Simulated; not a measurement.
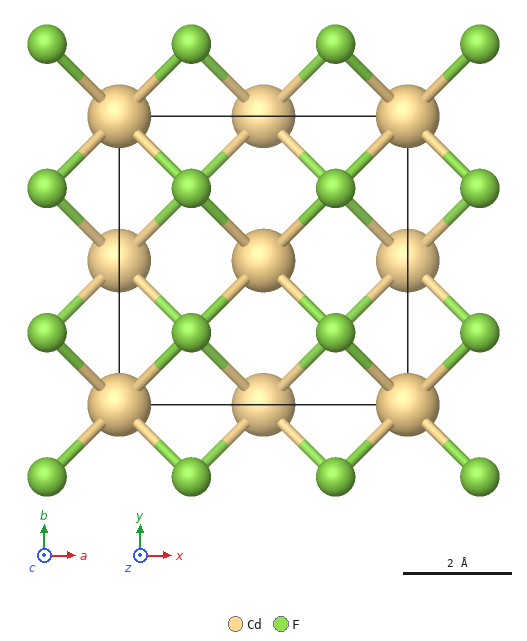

A scan of a crystal of CdF$_{2}$ (Fm-3m): the cell is strained along x and oppositely along y, with the atoms kept at their fractional coordinates. x, y and z are the Cartesian axes of the input. The picture shows the reference cell. Style: ball-and-stick. Shown: the conventional cell (4 times the calculation's cell), along the c axis. Lengths and directions refer to the drawn axes.

The calculation used DFT PBEsol, scalar-relativistic, plane waves, PAW. (plane-wave cutoff 420 eV; k-point mesh 8 × 8 × 8; occupations gaussian; smearing width 0.05 eV; no spin polarisation). Energies (free energies at the smearing named) are counted from the cell as listed in its source, which wasn't relaxed.

The input:
```yaml
crystal:
  lattice:
    - [0.0, 2.694, 2.694]
    - [2.694, 0.0, 2.694]
    - [2.694, 2.694, 0.0]
  atoms:
    - { symbol: Cd, position: [0.0, 0.0, 0.0] }
    - { symbol: F, position: [0.25, 0.25, 0.25] }
    - { symbol: F, position: [0.75, 0.75, 0.75] }
basis:
  ecutwfc: 420
kpoints:
  mp_grid: { grid: [8, 8, 8] }
hamiltonian:
  xc: pbesol
scf:
  occupations: { method: gaussian, width: 0.05 }
output:
  forces: true
  stress: true
  eigenvalues: true
```

What energies does the calculation give (the strain: −0.040, −0.030, −0.020, −0.010, 0.000, 0.005, 0.010, 0.015, 0.020, 0.025, 0.030, 0.035, 0.040)?

Answer.
| strain | E − E(ref) (meV/atom) |
| --- | --- |
| −0.040 | 14.6 |
| −0.030 | 8.2 |
| −0.020 | 3.6 |
| −0.010 | 0.9 |
| 0.000 | 0.0 |
| 0.005 | 0.2 |
| 0.010 | 0.9 |
| 0.015 | 2.0 |
| 0.020 | 3.6 |
| 0.025 | 5.6 |
| 0.030 | 8.2 |
| 0.035 | 11.1 |
| 0.040 | 14.6 |

Points that are alike by symmetry were computed once.

The lowest computed point lies at the strain 0.00 (0.0 meV/atom). The end points stand at 14.6 meV/atom (−0.04) and 14.6 meV/atom (0.04). The curvature at zero strain, (1/V) d²E/dε², is about 220 GPa; it is C₁₁ + C₂₂ − 2C₁₂ with clamped ions. The distortion takes the space group from Fm-3m to Fmmm. At the strain −0.04 the cell of the drawing goes a 5.388 → 5.172 Å, b 5.388 → 5.604 Å.

Run times: 9 of the runs behind this (PBEsol single point; inputs of 3 atoms) took 1.4 to 3.5 s of wall time each (median 3.4 s), on one thread (processor not recorded). The program was a development build.
